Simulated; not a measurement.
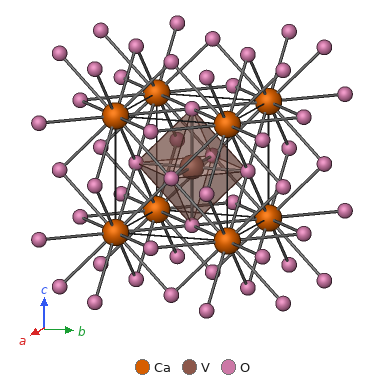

System: CaVO₃, space group Pm-3m (No. 221). The picture shows the cell.

Starting cell:
```
CELL_PARAMETERS angstrom
3.83041 0.00000 0.00000
0.00000 3.83041 0.00000
0.00000 0.00000 3.83041
ATOMIC_POSITIONS crystal
Ca 0.00000 0.00000 0.00000
V 0.50000 0.50000 0.50000
O 0.50000 0.50000 0.00000
O 0.50000 0.00000 0.50000
O 0.00000 0.50000 0.50000
```

Input of one of the runs behind the figure:
```
crystal:
  lattice:
    - [3.830406, 0.0, 0.0]
    - [0.0, 3.830406, 0.0]
    - [0.0, 0.0, 3.830406]
  atoms:
    - { symbol: Ca, position: [0.0, 0.0, 0.0] }
    - { symbol: V, position: [0.5, 0.5, 0.5], spin: 2.0 }
    - { symbol: O, position: [0.5, 0.5, 0.0] }
    - { symbol: O, position: [0.5, 0.0, 0.5] }
    - { symbol: O, position: [0.0, 0.5, 0.5] }
basis:
  ecutwfc: 420
kpoints:
  mp_grid: { grid: [10, 10, 10] }
hamiltonian:
  xc: pbe
scf:
  occupations: { method: gaussian, width: 0.1 }
  lower_state_search: "off"
output:
  forces: true
  stress: true
  eigenvalues: true
  populations: true
  write_density: true
  write_potential: true
  elf: true
  volumetric_format: npy
magnetization:
  spin_polarized: true
relax:
  adjacent_minimum: "off"
  f_tol: 0.01
  max_steps: 60
  cell: { stress_tol: 0.05 }
```

Run as:
```bash
dft run input.yaml --threads 1 --pin off --max-ram 2560MiB --backend cpu --events-out ev --progress --plain --runs-dir out
```

Calculation: several magnetic starts of one crystal ranked with cell and atoms relaxed in each order, signs over the magnetic atoms (u up, d down), a propagation vector with a half doubling the cell with reversed moments; plane-wave DFT of a periodic cell. Level: PBE.

cell charge 0 e; exact exchange fraction 0; potentials PAW default; wave cutoff 420 eV; k mesh 10x10x10; occupation rule Gaussian; occupation width 0.1 eV.

The k mesh is that of the cell as given; doubled cells use half as many points along the doubled vectors; key: 1 = non-magnetic; 2 = ferromagnetic; 3 = antiferromagnetic doubled q=(0 0 1/2).

Predict the energy above the lowest of each magnetic start.

Among these starts the lowest are no. 2 and no. 3, which are equal within what the calculation resolves; no. 1 is 1.661 meV/atom higher. In rising order: no. 2 (0.000), no. 3 (0.945), no. 1 (1.661), in meV/atom. The largest site moment, in μB, is 0.000 for no. 1, 0.243 for no. 2 and 0.223 for no. 3. The final order is non-magnetic for no. 1, ferromagnetic for no. 2 and antiferromagnetic for no. 3.

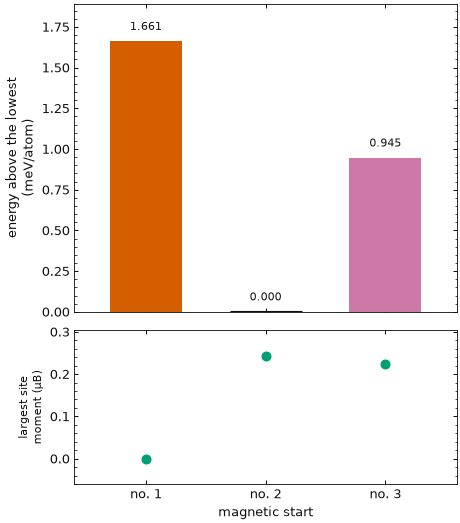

Cost: 3 timed runs behind this (PBE cell relaxation; inputs of 5 to 10 atoms) took 31 s to 4.4 min of wall time each, on one thread of Arm Neoverse V1. The hosts were shared with other jobs. The program was a development build.
